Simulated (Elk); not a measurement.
PdTe: band-structure calculation (part 2 of 2)

PdTe (P6₃/mmc, 4 atoms in the cell); DFT, PBE, all-electron APW+lo, non-relativistic limit (speed of light scaled up), no spin polarisation (Elk 11.2.3 (patched build)); R·Gmax 7.5, 7×7×5 k-mesh. The structure derives from an entry of the Crystallography Open Database. It belongs to a series of runs on one base structure; here: speed of light scaled by 100.

Geometry of the input (Å; fractional positions):
```
4.1521  0.0000  0.0000
-2.0760  3.5958  0.0000
0.0000  0.0000  5.6719
Te 0.3333  0.6667  0.2500
Te 0.6667  0.3333  0.7500
Pd 0.0000  0.0000  0.0000
Pd 0.0000  0.0000  0.5000
```

### INFO.OUT, continued
```
Charges :
 core                        :    128.0000000
 valence                     :    68.00000000
 interstitial                :    7.028617243
 muffin-tins (core leakage)
  species : 1 (Te)
   atom 1                    :    49.53387322     (  0.8442832107E-03)
   atom 2                    :    49.53387322     (  0.8442832107E-03)
  species : 2 (Pd)
   atom 1                    :    44.95181816     ( -0.2339986299E-05)
   atom 2                    :    44.95181816     ( -0.2339986299E-05)
 total in muffin-tins        :    188.9713828
 total calculated charge     :    195.9968016
 total charge                :    196.0000000
 error                       :   0.3198418490E-02

RMS change in Kohn-Sham potential (target) :   0.9544927963E-06 (  0.1000000000E-05)
Absolute change in total energy (target)   :   0.4594785423E-05 (  0.1000000000E-04)

Convergence targets achieved

┌──────────────────┐
│ Loop number : 21 │
└──────────────────┘

Energies :
 Fermi                       :     0.31764950313282
 sum of occupied eigenvalues :     -13845.831168038
 electron kinetic            :      23098.892887064
 core electron kinetic       :      22422.546997246
 Coulomb                     :     -45582.919424282
 Coulomb potential           :     -36130.445977266
 nuclear-nuclear             :     -2590.0246512878
 electron-nuclear            :     -49918.921834095
 Hartree                     :      6926.0270611013
 Madelung                    :     -27517.696435649
 xc potential                :     -814.27807783658
 exchange                    :     -612.99136418504
 correlation                 :     -10.631655108746
 electron entropic           :    -0.95699049663445E-03
 total energy                :     -23107.650513502

Charges :
 core                        :    128.0000000
 valence                     :    68.00000000
 interstitial                :    7.028617210
 muffin-tins (core leakage)
  species : 1 (Te)
   atom 1                    :    49.53387318     (  0.8442832128E-03)
   atom 2                    :    49.53387318     (  0.8442832128E-03)
  species : 2 (Pd)
   atom 1                    :    44.95181822     ( -0.2339987212E-05)
   atom 2                    :    44.95181822     ( -0.2339987212E-05)
 total in muffin-tins        :    188.9713828
 total calculated charge     :    195.9968016
 total charge                :    196.0000000
 error                       :   0.3198418593E-02

┌──────────────────────────────┐
│ Self-consistent loop stopped │
└──────────────────────────────┘

Warning : core states of species 1 leak from the muffin-tin :   0.8442832128E-03

Wrote STATE.OUT
```

### File EVALCORE.OUT
```
Species :    1 (Te), atom :    1
 n =  1, l =  0, k =  1 :   -1116.571927
 n =  2, l =  0, k =  1 :   -166.6929075
 n =  2, l =  1, k =  1 :   -156.3894894
 n =  2, l =  1, k =  2 :   -156.3885672
 n =  3, l =  0, k =  1 :   -32.70927208
 n =  3, l =  1, k =  1 :   -28.40440147
 n =  3, l =  1, k =  2 :   -28.40423096
 n =  3, l =  2, k =  2 :   -20.40968215
 n =  3, l =  2, k =  3 :   -20.40964280
 n =  4, l =  0, k =  1 :   -5.120925577
 n =  4, l =  1, k =  1 :   -3.639670138
 n =  4, l =  1, k =  2 :   -3.639637899

Species :    1 (Te), atom :    2
 n =  1, l =  0, k =  1 :   -1116.571927
 n =  2, l =  0, k =  1 :   -166.6929075
 n =  2, l =  1, k =  1 :   -156.3894894
 n =  2, l =  1, k =  2 :   -156.3885672
 n =  3, l =  0, k =  1 :   -32.70927208
 n =  3, l =  1, k =  1 :   -28.40440147
 n =  3, l =  1, k =  2 :   -28.40423096
 n =  3, l =  2, k =  2 :   -20.40968215
 n =  3, l =  2, k =  3 :   -20.40964280
 n =  4, l =  0, k =  1 :   -5.120925577
 n =  4, l =  1, k =  1 :   -3.639670138
 n =  4, l =  1, k =  2 :   -3.639637899

Species :    2 (Pd), atom :    1
 n =  1, l =  0, k =  1 :   -860.8517198
 n =  2, l =  0, k =  1 :   -122.8922471
 n =  2, l =  1, k =  1 :   -114.1152545
 n =  2, l =  1, k =  2 :   -114.1147077
 n =  3, l =  0, k =  1 :   -21.76741064
 n =  3, l =  1, k =  1 :   -18.26061714
 n =  3, l =  1, k =  2 :   -18.26052254
 n =  3, l =  2, k =  2 :   -11.78926553
 n =  3, l =  2, k =  3 :   -11.78924510

Species :    2 (Pd), atom :    2
 n =  1, l =  0, k =  1 :   -860.8517198
 n =  2, l =  0, k =  1 :   -122.8922471
 n =  2, l =  1, k =  1 :   -114.1152545
 n =  2, l =  1, k =  2 :   -114.1147077
 n =  3, l =  0, k =  1 :   -21.76741064
 n =  3, l =  1, k =  1 :   -18.26061714
 n =  3, l =  1, k =  2 :   -18.26052254
 n =  3, l =  2, k =  2 :   -11.78926553
 n =  3, l =  2, k =  3 :   -11.78924510
```

### File EFG.OUT
```
(electric field gradient tensor is in Cartesian coordinates)


Species :    1 (Te), atom :    1

 EFG tensor :
  0.1827303236      0.9961253270E-11  0.1488337431E-17
  0.9961253270E-11  0.1827303236      0.4561021395E-16
  0.1488337431E-17  0.4561021395E-16 -0.3654606471
 trace :   0.2498001805E-14
 eigenvalues :
 -0.3654606471      0.1827303235      0.1827303236


Species :    1 (Te), atom :    2

 EFG tensor :
  0.1827303236     -0.1577147252E-11  0.2301195612E-16
 -0.1577147252E-11  0.1827303236      0.7189818220E-16
  0.2301195612E-16  0.7189818220E-16 -0.3654606471
 trace :  -0.1387778781E-14
 eigenvalues :
 -0.3654606471      0.1827303236      0.1827303236


Species :    2 (Pd), atom :    1

 EFG tensor :
 -0.1050953430      0.3510755804E-10 -0.2519888043E-10
  0.3510755804E-10 -0.1050953429      0.1729183663E-10
 -0.2519888043E-10  0.1729183663E-10  0.2101906859
 trace :   0.1693090113E-14
 eigenvalues :
 -0.1050953430     -0.1050953429      0.2101906859


Species :    2 (Pd), atom :    2

 EFG tensor :
 -0.1050953430      0.3510762854E-10  0.2519873210E-10
  0.3510762854E-10 -0.1050953429     -0.1729181306E-10
  0.2519873210E-10 -0.1729181306E-10  0.2101906859
 trace :  -0.8604228441E-15
 eigenvalues :
 -0.1050953430     -0.1050953429      0.2101906859
```

### File LINENGY.OUT
```
Species : 1 (Te), atom : 1
 APW functions :
  l = 0, energy derivative = 0 :   0.1500000000
  l = 1, energy derivative = 0 :   0.1500000000
  l = 2, energy derivative = 0 :   0.1500000000
  l = 3, energy derivative = 0 :   0.1500000000
  l = 4, energy derivative = 0 :   0.1500000000
  l = 5, energy derivative = 0 :   0.1500000000
  l = 6, energy derivative = 0 :   0.1500000000
  l = 7, energy derivative = 0 :   0.1500000000
  l = 8, energy derivative = 0 :   0.1500000000
 local-orbital functions :
  l.o. = 1, l = 0, energy derivative = 0 :   0.1500000000
  l.o. = 1, l = 0, energy derivative = 1 :   0.1500000000
  l.o. = 2, l = 1, energy derivative = 0 :   0.1500000000
  l.o. = 2, l = 1, energy derivative = 1 :   0.1500000000
  l.o. = 3, l = 2, energy derivative = 0 :   0.1500000000
  l.o. = 3, l = 2, energy derivative = 1 :   0.1500000000
  l.o. = 4, l = 2, energy derivative = 0 :   0.1500000000
  l.o. = 4, l = 2, energy derivative = 0 :   -1.138199779
  l.o. = 5, l = 0, energy derivative = 0 :   0.1500000000
  l.o. = 5, l = 0, energy derivative = 0 :   0.1998176599

Species : 1 (Te), atom : 2
 APW functions :
  l = 0, energy derivative = 0 :   0.1500000000
  l = 1, energy derivative = 0 :   0.1500000000
  l = 2, energy derivative = 0 :   0.1500000000
  l = 3, energy derivative = 0 :   0.1500000000
  l = 4, energy derivative = 0 :   0.1500000000
  l = 5, energy derivative = 0 :   0.1500000000
  l = 6, energy derivative = 0 :   0.1500000000
  l = 7, energy derivative = 0 :   0.1500000000
  l = 8, energy derivative = 0 :   0.1500000000
 local-orbital functions :
  l.o. = 1, l = 0, energy derivative = 0 :   0.1500000000
  l.o. = 1, l = 0, energy derivative = 1 :   0.1500000000
  l.o. = 2, l = 1, energy derivative = 0 :   0.1500000000
  l.o. = 2, l = 1, energy derivative = 1 :   0.1500000000
  l.o. = 3, l = 2, energy derivative = 0 :   0.1500000000
  l.o. = 3, l = 2, energy derivative = 1 :   0.1500000000
  l.o. = 4, l = 2, energy derivative = 0 :   0.1500000000
  l.o. = 4, l = 2, energy derivative = 0 :   -1.138199779
  l.o. = 5, l = 0, energy derivative = 0 :   0.1500000000
  l.o. = 5, l = 0, energy derivative = 0 :   0.1998176599

Species : 2 (Pd), atom : 1
 APW functions :
  l = 0, energy derivative = 0 :   0.1500000000
  l = 1, energy derivative = 0 :   0.1500000000
  l = 2, energy derivative = 0 :   0.1500000000
  l = 3, energy derivative = 0 :   0.1500000000
  l = 4, energy derivative = 0 :   0.1500000000
  l = 5, energy derivative = 0 :   0.1500000000
  l = 6, energy derivative = 0 :   0.1500000000
  l = 7, energy derivative = 0 :   0.1500000000
  l = 8, energy derivative = 0 :   0.1500000000
 local-orbital functions :
  l.o. = 1, l = 0, energy derivative = 0 :   0.1500000000
  l.o. = 1, l = 0, energy derivative = 1 :   0.1500000000
  l.o. = 2, l = 1, energy derivative = 0 :   0.1500000000
  l.o. = 2, l = 1, energy derivative = 1 :   0.1500000000
  l.o. = 3, l = 2, energy derivative = 0 :   0.1500000000
  l.o. = 3, l = 2, energy derivative = 1 :   0.1500000000
  l.o. = 4, l = 0, energy derivative = 0 :   0.1500000000
  l.o. = 4, l = 0, energy derivative = 0 :   -2.552658852
  l.o. = 5, l = 1, energy derivative = 0 :   0.1500000000
  l.o. = 5, l = 1, energy derivative = 0 :   -1.470995694
  l.o. = 6, l = 2, energy derivative = 0 :   0.1500000000
  l.o. = 6, l = 2, energy derivative = 0 :   0.2415089052

Species : 2 (Pd), atom : 2
 APW functions :
  l = 0, energy derivative = 0 :   0.1500000000
  l = 1, energy derivative = 0 :   0.1500000000
  l = 2, energy derivative = 0 :   0.1500000000
  l = 3, energy derivative = 0 :   0.1500000000
  l = 4, energy derivative = 0 :   0.1500000000
  l = 5, energy derivative = 0 :   0.1500000000
  l = 6, energy derivative = 0 :   0.1500000000
  l = 7, energy derivative = 0 :   0.1500000000
  l = 8, energy derivative = 0 :   0.1500000000
 local-orbital functions :
  l.o. = 1, l = 0, energy derivative = 0 :   0.1500000000
  l.o. = 1, l = 0, energy derivative = 1 :   0.1500000000
  l.o. = 2, l = 1, energy derivative = 0 :   0.1500000000
  l.o. = 2, l = 1, energy derivative = 1 :   0.1500000000
  l.o. = 3, l = 2, energy derivative = 0 :   0.1500000000
  l.o. = 3, l = 2, energy derivative = 1 :   0.1500000000
  l.o. = 4, l = 0, energy derivative = 0 :   0.1500000000
  l.o. = 4, l = 0, energy derivative = 0 :   -2.552658852
  l.o. = 5, l = 1, energy derivative = 0 :   0.1500000000
  l.o. = 5, l = 1, energy derivative = 0 :   -1.470995694
  l.o. = 6, l = 2, energy derivative = 0 :   0.1500000000
  l.o. = 6, l = 2, energy derivative = 0 :   0.2415089052
```

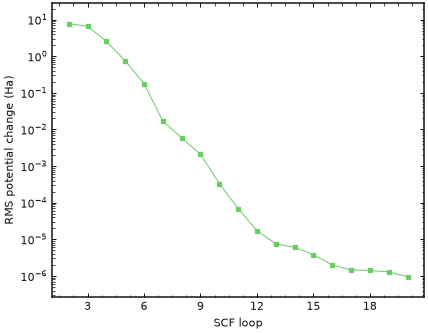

**Figure 1.** Convergence of the self-consistent field: RMS potential change against the SCF loop. The residual falls at every step.

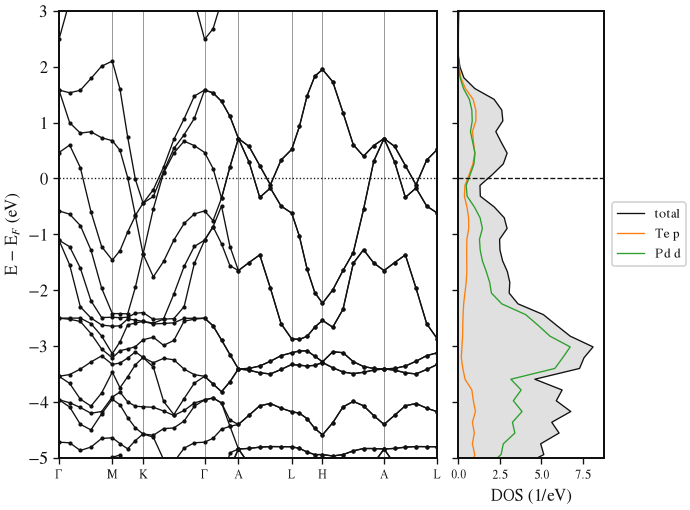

**Figure 2.** Band structure along Γ–M–K–Γ–A–L–H–A–L and density of states (resolved by atom and angular momentum inside the muffin-tin spheres), with energies from the Fermi level. Bands cross the Fermi level: a metal at this level of theory.

Run time: the Elk run behind this (4 atoms in its input) took 82 s of wall time on one thread of Arm Neoverse N1. Command: `OMP_NUM_THREADS=1 elk`. The host was shared with other jobs, which can slow a run.
